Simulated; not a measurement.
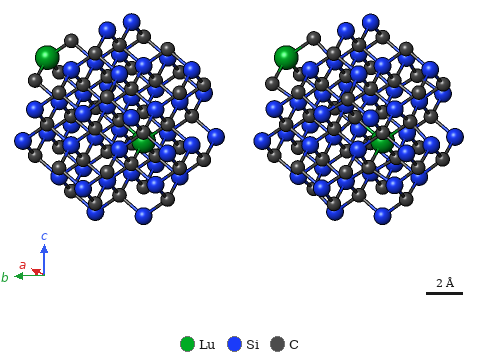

Two geometries of a defect cell of composition LuSi15C16, drawn at one scale. One is the start of a relaxation, the other its converged end. Style: ball-and-stick. Shown: the atoms within 5.8 Å of the atom that moves most (axes of the conventional cell (2 times the calculation's cell) (origin shifted)), from a free direction. Lengths and directions refer to the drawn axes.

Theory: DFT PBEsol, scalar-relativistic, plane waves, PAW. (plane-wave cutoff 420 eV; k-point mesh 2 × 2 × 2; occupations gaussian; smearing width 0.02 eV; mesh shifted by (0.5, 0.5, 0.5); collinear spin; atoms relaxed in a fixed cell; force threshold 0.03 eV/Å; at most 40 steps)

**Which one is relaxed?**

The right one is the relaxed one. The largest moves, 0.27 Å, are those of C atoms. By element the largest moves are C 0.27 Å, Si 0.04 Å. Lu stays in place. The cell stays as it was. Some distances before and after: C–Lu 1.887 → 2.159 Å, C–Si 1.887 → 1.835 Å, C–Si 1.887 → 1.863 Å, C–Si 1.887 → 1.891 Å. Among the angles between lasting bonds that change: Lu–C–Si 109.5° → 102.4°, C–Si–C 109.5° → 102.4°, Si–C–Si 109.5° → 115.5°. Over 3 accepted moves (4 points after the start) the energy falls by 3.794 eV per cell of the calculation. Largest force component: 4.5 eV/Å at the start, 0.028 eV/Å at the end. 1 step only repeated the SCF at the same geometry.

Limits of the set-up: the k-point mesh may be coarse for a cell with partly filled bands; the periodic images lie only 7.5 Å apart, so the values are limited by the cell's size.

Time and hardware: the PBEsol relaxation behind this (32 atoms in its input) needed 19 s of wall time on 8 threads of Arm Neoverse V2, with a peak memory of 1 GiB. Launch command: `dft run input.yaml --threads 8 --pin off --max-ram 16384MiB --backend cpu --events-out ev --progress --plain --runs-dir out`. The host was shared, and the program was a development build.
